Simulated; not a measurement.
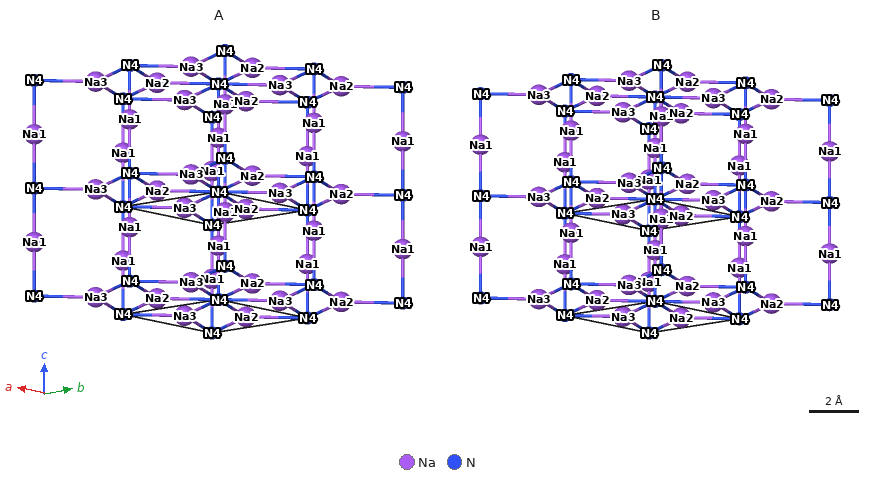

Two geometries of crystalline Na3N (a generated structure, set up in P6/mmm), drawn at one scale. One is the start of a relaxation, the other its converged end. The picture is a ball-and-stick view of the cell of the calculation, repeated 2 × 2 × 2 with one cell outlined, seen from a free direction.

Computed with an electronic-structure code, DFT PBEsol, scalar-relativistic, plane waves, PAW. Settings: plane-wave cutoff 420 eV; k-point mesh 12 × 12 × 10; occupations gaussian; smearing width 0.1 eV; no spin polarisation; cell and atoms relaxed; force threshold 0.01 eV/Å; at most 60 steps.

**Which geometry has the lower energy?**

Structure A is the relaxed one. Case: Li → Na on all its sites, cell and atoms relaxed. No atom moves by more than 0.005 Å relative to the cell. The volume changes by +17.6 %, with a = b 4.189 → 4.422 Å (+5.6 %), c 4.464 → 4.712 Å (+5.5 %). Among the contacts that change: Na1–Na2 3.291 → 3.474 Å, Na2–Na3 2.418 → 2.553 Å, Na2–N4 2.418 → 2.553 Å, Na1–N4 2.232 → 2.356 Å. The space group stays P6/mmm (No. 191). After 4 accepted moves (6 points after the start) the energy has fallen by 53.7 meV per atom. All forces vanish by symmetry, so only the cell relaxes. Pressure: 6.59 GPa at the start and 0.04 GPa at the end. The SCF was repeated twice at an unchanged geometry on a basis and grid sized afresh for the cell, which shifted the energy by 4.9 meV per atom at most.

Run time: the PBEsol cell relaxation behind this (4 atoms in its input) took 63 s of wall time on one thread of Arm Neoverse V2, with a peak memory of 0.42 GiB. The command was `dft run input.yaml --threads 1 --pin off --max-ram 2560MiB --backend cpu --events-out ev --progress --plain --runs-dir out`. The host was shared, and the program was a development build.
